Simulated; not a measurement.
Geometry relaxation of GaAs (part 2 of 3)

Continued. System: GaAs (slab, 16 atoms in the cell). Method: DFT PBE+D3(BJ), scalar-relativistic, plane waves, PAW, no spin polarisation; cutoff 420 eV, 2×2×1 k-mesh, Gaussian smearing of 0.05 eV. The structure derives from an entry of the Crystallography Open Database. The input holds or restrains some coordinates. It belongs to a series of runs on one base structure; here: clean slab, lower planes held.

Geometry of the input (Å; fractional positions):
```
8.0267  0.0000  0.0000
-4.0134  6.9513  0.0000
0.0000  0.0000  20.0961
As 0.5000  0.0000  0.3981
As 0.5000  0.5000  0.3981
As 0.0000  0.0000  0.3981
As 0.0000  0.5000  0.3981
Ga 0.1667  0.8333  0.4389
Ga 0.1667  0.3333  0.4389
Ga 0.6667  0.8333  0.4389
Ga 0.6667  0.3333  0.4389
As 0.6667  0.8333  0.5611
As 0.6667  0.3333  0.5611
As 0.1667  0.8333  0.5611
As 0.1667  0.3333  0.5611
Ga 0.3333  0.6667  0.6019
Ga 0.3333  0.1667  0.6019
Ga 0.8333  0.6667  0.6019
Ga 0.8333  0.1667  0.6019
```

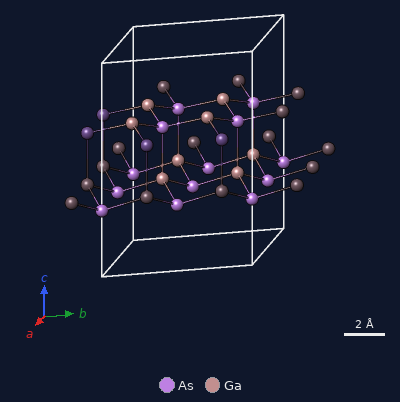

**Figure 1.** The geometry at step 4 of the log (ball-and-stick view of the cell of the calculation, with the vacuum cut short, seen slightly off an axis; neighbours outside the cell are drawn fainter).

What the program printed, continued
```
SCF iter   1: F=—  HF=-69115.746907 eV  |F-HF|=—  |Δ(HF+E_count)|=         —  Δρ=2.35e-3  dr2=3.49e-1  ethr=1.68e-4  p=0.614 e·Å  D=9.90e-2 V/Å  ΔV_dip=-1.99 eV  dr2_dipole=9.62e-2  V_vac-E_F(+/−)=3.17/5.16 eV  ⟨swp⟩=1.0  Hψ=788  notcnv=0  defer=32
efield: sawtooth ramp at fractional position 0.9800 (handed on by an earlier solve), width 0.0400; the density the first Hamiltonian is built on has a dipole p = 0.614 e·Å; the dipole correction subtracts the counter field D = 9.90e-2 V/Å, which shifts the + side's vacuum level by -1.99 eV against the − side's; the planar-averaged density in the ramp window peaks in size at 5.5e-6 e/Å³
preconditioner: auto → Resta (q_TF=auto, 2.086 Å⁻¹)  ε∞=1.9  [insulator: Δε(μ)=0.273 eV  Ē_g=13.769 eV  σ=0.050 eV  W_gap=1.00  n_scr=186 (ndim 8)  ℏωp=13.3 eV  f_vac=0.629  D(μ)=0.02/eV (n_scr^D=0)  ε∞_Penn≈1.9  vacuum switching on, ρ_ref=1.4e-2 e/Å³]
SCF iter   2: F=—  HF=-69116.298380 eV  |F-HF|=—  |Δ(HF+E_count)|=   5.51e-1  Δρ=6.87e-3  dr2=9.05e0  ethr=1.56e-4  p=0.909 e·Å  D=1.47e-1 V/Å  ΔV_dip=-2.95 eV  dr2_dipole=3.67e0  V_vac-E_F(+/−)=2.87/5.82 eV  ⟨swp⟩=3.5  Hψ=306  notcnv=0  defer=32  recentre
preconditioner: auto → LDOS  [insulator: Δε(μ)=0.222 eV  Ē_g=13.779 eV  σ=0.050 eV  W_gap=0.67  n_scr=186 (ndim 8)  ℏωp=13.3 eV  f_vac=0.629  D(μ)=30.85/eV (n_scr^D=212)  ε∞_Penn≈1.9  β→1.0]
SCF iter   3: F=—  HF=-69115.731226 eV  |F-HF|=—  |Δ(HF+E_count)|=   5.67e-1  Δρ=1.91e-3  dr2=2.30e-1  ethr=1.56e-4  p=0.630 e·Å  D=1.02e-1 V/Å  ΔV_dip=-2.04 eV  dr2_dipole=5.95e-2  V_vac-E_F(+/−)=3.14/5.18 eV  ⟨swp⟩=3.0  Hψ=347  notcnv=0  defer=32
SCF iter   4: F=—  HF=-69115.707687 eV  |F-HF|=—  |Δ(HF+E_count)|=   2.35e-2  Δρ=9.80e-4  dr2=1.68e-2  ethr=1.03e-4  p=0.665 e·Å  D=1.07e-1 V/Å  ΔV_dip=-2.16 eV  dr2_dipole=6.69e-5  V_vac-E_F(+/−)=3.07/5.23 eV  ⟨swp⟩=2.0  Hψ=269  notcnv=0  defer=32
SCF iter   5: F=—  HF=-69115.718047 eV  |F-HF|=—  |Δ(HF+E_count)|=   1.04e-2  Δρ=1.80e-3  dr2=5.18e-1  ethr=7.50e-6  p=0.678 e·Å  D=1.09e-1 V/Å  ΔV_dip=-2.20 eV  dr2_dipole=1.85e-1  V_vac-E_F(+/−)=3.05/5.25 eV  ⟨swp⟩=2.0  Hψ=375  notcnv=0  defer=32
SCF iter   6: F=—  HF=-69115.705557 eV  |F-HF|=—  |Δ(HF+E_count)|=   1.25e-2  Δρ=2.60e-4  dr2=9.78e-3  ethr=7.50e-6  p=0.661 e·Å  D=1.07e-1 V/Å  ΔV_dip=-2.14 eV  dr2_dipole=3.57e-3  V_vac-E_F(+/−)=3.08/5.23 eV  ⟨swp⟩=2.0  Hψ=268  notcnv=0  defer=32
SCF iter   7: F=—  HF=-69115.705609 eV  |F-HF|=—  |Δ(HF+E_count)|=   5.13e-5  Δρ=2.79e-4  dr2=1.20e-2  ethr=4.37e-6  p=0.660 e·Å  D=1.06e-1 V/Å  ΔV_dip=-2.14 eV  dr2_dipole=4.33e-3  V_vac-E_F(+/−)=3.09/5.23 eV  ⟨swp⟩=1.0  Hψ=312  notcnv=0  defer=32
SCF iter   8: F=—  HF=-69115.705205 eV  |F-HF|=—  |Δ(HF+E_count)|=   4.04e-4  Δρ=7.78e-5  dr2=8.64e-4  ethr=4.37e-6  p=0.655 e·Å  D=1.06e-1 V/Å  ΔV_dip=-2.12 eV  dr2_dipole=3.11e-4  V_vac-E_F(+/−)=3.11/5.23 eV  ⟨swp⟩=1.0  Hψ=238  notcnv=0  defer=32
SCF iter   9: F=—  HF=-69115.705173 eV  |F-HF|=—  |Δ(HF+E_count)|=   3.20e-5  Δρ=3.63e-5  dr2=1.79e-4  ethr=3.86e-7  p=0.654 e·Å  D=1.06e-1 V/Å  ΔV_dip=-2.12 eV  dr2_dipole=6.57e-5  V_vac-E_F(+/−)=3.11/5.23 eV  ⟨swp⟩=1.0  Hψ=238  notcnv=0  defer=32
SCF iter  10: F=-69115.705163 eV  HF=-69115.705167 eV  |F-HF|=3.54e-6  |Δ(HF+E_count)|=   5.92e-6  Δρ=5.46e-6  dr2=2.95e-6  ethr=4.22e-8  p=0.653 e·Å  D=1.05e-1 V/Å  ΔV_dip=-2.12 eV  dr2_dipole=1.06e-6  V_vac-E_F(+/−)=3.11/5.23 eV  ⟨swp⟩=18.0  Hψ=2414  notcnv=0
SCF 2 converged in 10 iterations: F = -69115.705163 eV  dr2 = 2.95e-6
relax step   2: F+E_penalty+E_count = -69115.70516307 eV  Δ(F+E_penalty+E_count) = -3.443e-1 eV  max|allowed force component| = 4.114e-1 eV/Å  Δτ_max = 0.1044 Å  (10 SCF iters, dr2 threshold 9.45e-5 eV, accepted)
SCF iter   1: F=—  HF=-69115.782726 eV  |F-HF|=—  |Δ(HF+E_count)|=         —  Δρ=2.21e-3  dr2=5.66e-2  ethr=1.76e-3  p=0.653 e·Å  D=1.05e-1 V/Å  ΔV_dip=-2.12 eV  dr2_dipole=8.30e-4  V_vac-E_F(+/−)=3.11/5.23 eV  ⟨swp⟩=3.0  Hψ=494  notcnv=0  defer=32
efield: sawtooth ramp at fractional position 0.9800 (handed on by an earlier solve), width 0.0400; the density the first Hamiltonian is built on has a dipole p = 0.653 e·Å; the dipole correction subtracts the counter field D = 1.05e-1 V/Å, which shifts the + side's vacuum level by -2.12 eV against the − side's; the planar-averaged density in the ramp window peaks in size at 6.9e-6 e/Å³
preconditioner: auto → LDOS  [insulator: Δε(μ)=0.072 eV  Ē_g=13.733 eV  σ=0.050 eV  W_gap=0.68  n_scr=186 (ndim 8)  ℏωp=13.3 eV  f_vac=0.625  D(μ)=9.88/eV (n_scr^D=38)  ε∞_Penn≈1.9  β→1.0]
SCF iter   2: F=—  HF=-69115.785311 eV  |F-HF|=—  |Δ(HF+E_count)|=   2.59e-3  Δρ=1.05e-3  dr2=4.27e-2  ethr=2.53e-5  p=0.660 e·Å  D=1.07e-1 V/Å  ΔV_dip=-2.14 eV  dr2_dipole=4.59e-4  V_vac-E_F(+/−)=3.11/5.25 eV  ⟨swp⟩=2.5  Hψ=552  notcnv=0  defer=32
SCF iter   3: F=—  HF=-69115.777760 eV  |F-HF|=—  |Δ(HF+E_count)|=   7.55e-3  Δρ=2.58e-4  dr2=1.69e-3  ethr=1.91e-5  p=0.663 e·Å  D=1.07e-1 V/Å  ΔV_dip=-2.15 eV  dr2_dipole=3.58e-7  V_vac-E_F(+/−)=3.08/5.23 eV  ⟨swp⟩=2.5  Hψ=396  notcnv=0  defer=32
SCF iter   4: F=—  HF=-69115.777741 eV  |F-HF|=—  |Δ(HF+E_count)|=   1.90e-5  Δρ=6.84e-5  dr2=5.64e-5  ethr=7.56e-7  p=0.664 e·Å  D=1.07e-1 V/Å  ΔV_dip=-2.15 eV  dr2_dipole=5.72e-7  V_vac-E_F(+/−)=3.08/5.23 eV  ⟨swp⟩=2.0  Hψ=343  notcnv=0  defer=32
SCF iter   5: F=—  HF=-69115.777760 eV  |F-HF|=—  |Δ(HF+E_count)|=   1.87e-5  Δρ=3.42e-5  dr2=1.92e-5  ethr=4.72e-9  p=0.665 e·Å  D=1.07e-1 V/Å  ΔV_dip=-2.16 eV  dr2_dipole=3.96e-6  V_vac-E_F(+/−)=3.07/5.23 eV  ⟨swp⟩=19.0  Hψ=2843  notcnv=0
SCF iter   6: F=-69115.777763 eV  HF=-69115.777763 eV  |F-HF|=7.01e-7  |Δ(HF+E_count)|=   3.50e-6  Δρ=1.12e-5  dr2=3.11e-6  ethr=4.72e-9  p=0.665 e·Å  D=1.07e-1 V/Å  ΔV_dip=-2.16 eV  dr2_dipole=7.57e-7  V_vac-E_F(+/−)=3.07/5.23 eV  ⟨swp⟩=14.5  Hψ=2445  notcnv=0
SCF 3 converged in 6 iterations: F = -69115.777763 eV  dr2 = 3.11e-6
relax step   3: F+E_penalty+E_count = -69115.77776267 eV  Δ(F+E_penalty+E_count) = -7.260e-2 eV  max|allowed force component| = 1.597e-1 eV/Å  Δτ_max = 0.0932 Å  (6 SCF iters, dr2 threshold 1.06e-5 eV, accepted)
SCF iter   1: F=—  HF=-69115.816358 eV  |F-HF|=—  |Δ(HF+E_count)|=         —  Δρ=1.92e-3  dr2=2.96e-1  ethr=3.83e-5  p=0.665 e·Å  D=1.07e-1 V/Å  ΔV_dip=-2.16 eV  dr2_dipole=7.39e-2  V_vac-E_F(+/−)=3.12/5.27 eV  ⟨swp⟩=3.0  Hψ=502  notcnv=0  defer=32
efield: sawtooth ramp at fractional position 0.9800 (handed on by an earlier solve), width 0.0400; the density the first Hamiltonian is built on has a dipole p = 0.665 e·Å; the dipole correction subtracts the counter field D = 1.07e-1 V/Å, which shifts the + side's vacuum level by -2.16 eV against the − side's; the planar-averaged density in the ramp window peaks in size at 7.4e-6 e/Å³
preconditioner: auto → LDOS  [insulator: Δε(μ)=0.243 eV  Ē_g=13.744 eV  σ=0.050 eV  W_gap=0.53  n_scr=186 (ndim 8)  ℏωp=13.3 eV  f_vac=0.626  D(μ)=12.73/eV (n_scr^D=50)  ε∞_Penn≈1.9  β→1.0]
SCF iter   2: F=—  HF=-69115.809519 eV  |F-HF|=—  |Δ(HF+E_count)|=   6.84e-3  Δρ=1.45e-3  dr2=1.22e-1  ethr=3.83e-5  p=0.659 e·Å  D=1.06e-1 V/Å  ΔV_dip=-2.14 eV  dr2_dipole=2.51e-2  V_vac-E_F(+/−)=3.15/5.29 eV  ⟨swp⟩=2.0  Hψ=367  notcnv=0  defer=32
SCF iter   3: F=—  HF=-69115.800349 eV  |F-HF|=—  |Δ(HF+E_count)|=   9.17e-3  Δρ=1.28e-4  dr2=2.00e-4  ethr=3.83e-5  p=0.659 e·Å  D=1.06e-1 V/Å  ΔV_dip=-2.14 eV  dr2_dipole=6.40e-9  V_vac-E_F(+/−)=3.16/5.30 eV  ⟨swp⟩=2.0  Hψ=288  notcnv=0  defer=32
SCF iter   4: F=—  HF=-69115.800426 eV  |F-HF|=—  |Δ(HF+E_count)|=   7.70e-5  Δρ=6.45e-5  dr2=1.28e-4  ethr=8.91e-8  p=0.659 e·Å  D=1.06e-1 V/Å  ΔV_dip=-2.14 eV  dr2_dipole=1.92e-5  V_vac-E_F(+/−)=3.17/5.30 eV  ⟨swp⟩=3.0  Hψ=388  notcnv=0  defer=32
SCF iter   5: F=—  HF=-69115.800415 eV  |F-HF|=—  |Δ(HF+E_count)|=   1.10e-5  Δρ=2.82e-5  dr2=1.85e-5  ethr=5.70e-8  p=0.659 e·Å  D=1.06e-1 V/Å  ΔV_dip=-2.14 eV  dr2_dipole=3.67e-6  V_vac-E_F(+/−)=3.17/5.30 eV  ⟨swp⟩=2.0  Hψ=379  notcnv=0  defer=32
SCF iter   6: F=-69115.800416 eV  HF=-69115.800416 eV  |F-HF|=2.57e-7  |Δ(HF+E_count)|=   1.51e-6  Δρ=7.79e-6  dr2=1.17e-6  ethr=1.27e-9  p=0.659 e·Å  D=1.06e-1 V/Å  ΔV_dip=-2.14 eV  dr2_dipole=8.64e-9  V_vac-E_F(+/−)=3.17/5.31 eV  ⟨swp⟩=19.5  Hψ=2631  notcnv=0
SCF 4 converged in 6 iterations: F = -69115.800416 eV  dr2 = 1.17e-6
relax step   4: F+E_penalty+E_count = -69115.80041638 eV  Δ(F+E_penalty+E_count) = -2.265e-2 eV  max|allowed force component| = 6.879e-2 eV/Å  Δτ_max = 0.0398 Å  (6 SCF iters, dr2 threshold 2.85e-6 eV, accepted)
SCF iter   1: F=—  HF=-69115.816092 eV  |F-HF|=—  |Δ(HF+E_count)|=         —  Δρ=1.43e-3  dr2=1.08e-1  ethr=1.21e-3  p=0.659 e·Å  D=1.06e-1 V/Å  ΔV_dip=-2.14 eV  dr2_dipole=2.33e-2  V_vac-E_F(+/−)=3.20/5.33 eV  ⟨swp⟩=2.5  Hψ=366  notcnv=0  defer=32
efield: sawtooth ramp at fractional position 0.9800 (handed on by an earlier solve), width 0.0400; the density the first Hamiltonian is built on has a dipole p = 0.659 e·Å; the dipole correction subtracts the counter field D = 1.06e-1 V/Å, which shifts the + side's vacuum level by -2.14 eV against the − side's; the planar-averaged density in the ramp window peaks in size at 5.9e-6 e/Å³
preconditioner: auto → LDOS  [insulator: Δε(μ)=0.397 eV  Ē_g=13.782 eV  σ=0.050 eV  W_gap=0.51  n_scr=186 (ndim 8)  ℏωp=13.3 eV  f_vac=0.627  D(μ)=12.12/eV (n_scr^D=50)  ε∞_Penn≈1.9  β→1.0]
SCF iter   2: F=—  HF=-69115.815271 eV  |F-HF|=—  |Δ(HF+E_count)|=   8.20e-4  Δρ=1.33e-3  dr2=1.23e-1  ethr=4.80e-5  p=0.653 e·Å  D=1.05e-1 V/Å  ΔV_dip=-2.12 eV  dr2_dipole=2.32e-2  V_vac-E_F(+/−)=3.23/5.35 eV  ⟨swp⟩=2.0  Hψ=356  notcnv=0  defer=32
SCF iter   3: F=—  HF=-69115.808086 eV  |F-HF|=—  |Δ(HF+E_count)|=   7.19e-3  Δρ=2.62e-4  dr2=5.56e-3  ethr=4.80e-5  p=0.650 e·Å  D=1.05e-1 V/Å  ΔV_dip=-2.11 eV  dr2_dipole=1.20e-3  V_vac-E_F(+/−)=3.26/5.37 eV  ⟨swp⟩=2.0  Hψ=281  notcnv=0  defer=32
SCF iter   4: F=—  HF=-69115.807856 eV  |F-HF|=—  |Δ(HF+E_count)|=   2.30e-4  Δρ=5.09e-5  dr2=6.36e-5  ethr=2.48e-6  p=0.649 e·Å  D=1.05e-1 V/Å  ΔV_dip=-2.11 eV  dr2_dipole=1.51e-5  V_vac-E_F(+/−)=3.26/5.36 eV  ⟨swp⟩=1.5  Hψ=248  notcnv=0  defer=32
SCF iter   5: F=—  HF=-69115.807924 eV  |F-HF|=—  |Δ(HF+E_count)|=   6.78e-5  Δρ=2.10e-5  dr2=1.06e-5  ethr=2.84e-8  p=0.650 e·Å  D=1.05e-1 V/Å  ΔV_dip=-2.11 eV  dr2_dipole=1.74e-6  V_vac-E_F(+/−)=3.26/5.37 eV  ⟨swp⟩=2.0  Hψ=383  notcnv=0  defer=32
SCF iter   6: F=—  HF=-69115.807926 eV  |F-HF|=—  |Δ(HF+E_count)|=   2.08e-6  Δρ=9.82e-6  dr2=1.95e-6  ethr=4.71e-9  p=0.650 e·Å  D=1.05e-1 V/Å  ΔV_dip=-2.11 eV  dr2_dipole=2.54e-9  V_vac-E_F(+/−)=3.26/5.37 eV  ⟨swp⟩=2.0  Hψ=381  notcnv=0  defer=32
SCF iter   7: F=—  HF=-69115.807926 eV  |F-HF|=—  |Δ(HF+E_count)|=   2.51e-7  Δρ=4.95e-6  dr2=8.15e-7  ethr=8.69e-10  p=0.650 e·Å  D=1.05e-1 V/Å  ΔV_dip=-2.11 eV  dr2_dipole=8.86e-8  V_vac-E_F(+/−)=3.26/5.37 eV  ⟨swp⟩=2.0  Hψ=303  notcnv=0  defer=32
SCF iter   8: F=-69115.807926 eV  HF=-69115.807926 eV  |F-HF|=3.17e-8  |Δ(HF+E_count)|=   1.95e-7  Δρ=1.77e-6  dr2=5.15e-8  ethr=4.46e-11  p=0.650 e·Å  D=1.05e-1 V/Å  ΔV_dip=-2.11 eV  dr2_dipole=1.02e-9  V_vac-E_F(+/−)=3.26/5.37 eV  ⟨swp⟩=16.0  Hψ=2121  notcnv=0
SCF 5 converged in 8 iterations: F = -69115.807926 eV  dr2 = 5.15e-8
relax step   5: F+E_penalty+E_count = -69115.80792623 eV  Δ(F+E_penalty+E_count) = -7.510e-3 eV  max|allowed force component| = 1.801e-2 eV/Å  Δτ_max = 0.0410 Å  (8 SCF iters, accepted)
WARN: The input density's exchange-correlation potential varies sharply where the density is thin. Do not read a vacuum level from v_tot or v_xc, or from such a field of the output density. On a cell that repeats whose density bears no net charge and no dipole along the vacuum's axis use v_es (v_loc + v_h of the components); under efield.dipole_correction with no amplitude use v_es + v_field, which holds any external_charges[].barrier, or the levels of the report's work_function block, which leave it out; under a non-zero efield.amplitude the vacuum is tilted and has no level; on a cell that repeats and bears such a dipole with no correction it is tilted too, and efield.dipole_correction with no amplitude gives each side of its ramp a level where efield: is served; in a cell that repeats whose density bears a net charge (total_charge, or a fill off its count) it is curved and has none; of a slab under crystal.periodic whose density bears no net charge use v_es, which has a level on each side, short of where the two are joined; of another it falls or rises all the way out and has none; of a slab beside external_charges read slab_vacuum_level instead, which it has where they leave it neutral. The grid or the basis barely resolves most such structure, and the values can differ between equally converged runs; as a rule a tighter scf.convergence.dr2_threshold does not remove it. Where the density itself ripples (under the LDA too) a higher basis.ecutwfc lessens it. The files hold the spikes' plane waves up to the density's cutoff. Files: v_tot and the like, and their columns of v_z.tsv (output.write_potential); v_xc and the like, and their columns of v_comp_z.tsv (output.write_potential_components); where files of the output density stand in their place, no point of their own thin density is over the threshold below, and this is of outcome.potential() and, of a run that writes arrays (npy), the arrays of these names. Measured: with its Gaussian average of σ = 0.25 Å subtracted twice, the exchange-correlation potential is over 0.1 eV at 52 of the grid points where the equally averaged density (valence and model cores) is under 1e-3 e/Å³, and 0.137 eV at the most among them, at an averaged density of 1.1e-7 e/Å³. See output.write_potential in the manual, Limitations
SCF converged after 8 iterations
Free energy (F): -69115.807926 eV
Harris-Foulkes:  -69115.807926 eV  (|F-HF|=3.17e-8)
Internal energy: -69115.788664 eV  (E = F + TS)
E sigma→0 (E₀):  -69115.798295 eV
Entropy (-TS):   -0.019262 eV (-1.204 meV/atom)
Fermi energy:    -0.193547 eV
Dipole field:    D = 0.104936 V/Å  (p = 0.650253 e·Å, saw-weighted, corrected)
Work function:   Φ+ = 3.2585 eV   Φ− = 5.3674 eV
Levels:          The Fermi level and band energies are counted from a zero that moves with the ramp; work functions are not
--- Per-component energies (eV) ---
  E_band       = -4417.854492
  E_kinetic    = 1743.436173
  E_local      = -162490.498606  (includes V_loc(G=0)·N_el)
  E_nonlocal   = -1975.883464
  E_hartree    = 80404.698430
  E_xc         = -1182.371448
  E_vxc        = -1090.993326  (∫ρ·V_xc dr)
  E_paw        = -30579.833249  (= ΣΔE_a)
  E_vpaw       = -1412.547479  (= ΣTr[D̂ρ^β])
  E_aug_tail   = -0.000939  (compensation charges beyond the density's cutoff)
  E_efield     = 0.034118  (sawtooth field / dipole correction)
  E_vefield    = -0.746477  (∫n·V_field dr)
  E_ewald      = 44967.990017
  E_disp       = -3.359695  (pairwise vdW)
  E_smearing   = -0.019262  (= −TS)
  E_closure    = -0.000000  (closes the sum)
  Σ components = -69115.807926   (vs F -69115.807926, Δ=0.00e0)
```

Cost: a run of the PBE+D3(BJ) relaxation behind this (16 atoms in its input) took 44 s of wall time on 4 threads of Intel Xeon Platinum 8175M (Skylake/Cascade Lake), with a peak memory of 1.9 GiB. Command: `dft run input.yaml --threads 4 --pin off --max-ram 10240MiB --backend cpu --events-out ev --progress --plain --runs-dir out`. The host was shared, so the time is rough. The program was a development build.
